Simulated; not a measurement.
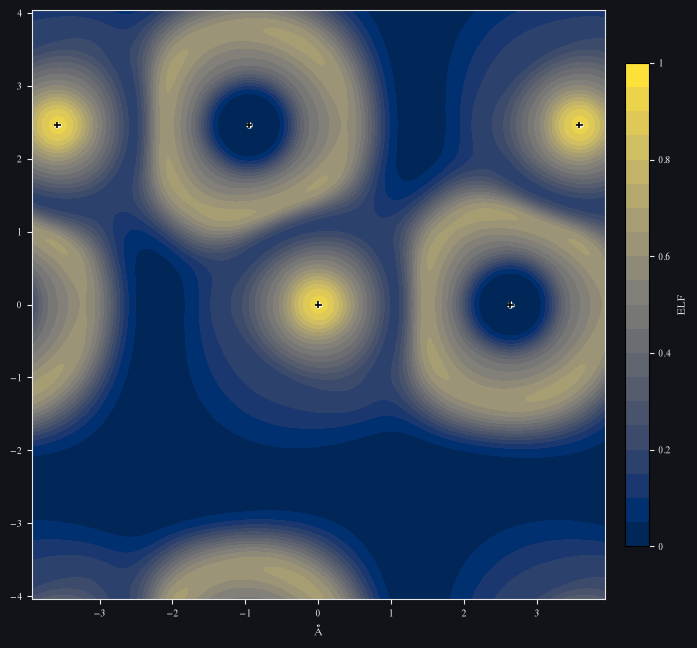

The electron localisation function on a plane through atoms (crosses mark nuclei in the plane).

Method: DFT, r2SCAN, PAW with the program's default frozen-core files, scalar-relativistic; relaxation of cell and atoms.

Candidates:
A. ZrSe₂, a = 3.60 Å, b = 3.60 Å, c = 5.58 Å, α = 90.00°, β = 90.00°, γ = 120.00°. Space group P-3m1; computed pressure about 15 GPa in this cell.
B. CdTe, a = 4.27 Å, b = 4.27 Å, c = 7.16 Å, α = 90.00°, β = 90.00°, γ = 120.00°. Space group P6₃mc; a cell that goes back to a database of computed crystals (as listed there, or changed since), not necessarily the ambient phase; computed pressure about 15 GPa in this cell.
C. MoSe₂, a = 3.32 Å, b = 3.32 Å, c = 13.64 Å, α = 90.00°, β = 90.00°, γ = 120.00°. Space group P6₃/mmc; computed without spin polarisation.

Q: Which candidate gave the map?

A: Candidate B: CdTe on the (110) plane of the conventional cell, which holds Cd and Te. Cd–Te (2.63 Å): the ELF is about 0.50 at the midpoint.

Cost: 3 timed runs behind this (r2SCAN relaxation; inputs of 3 to 6 atoms) needed 50 s to 3 min of wall time each, on one thread of Arm Neoverse V1 or Arm Neoverse V2. The hosts were shared, so the times are rough. The program was a development build.
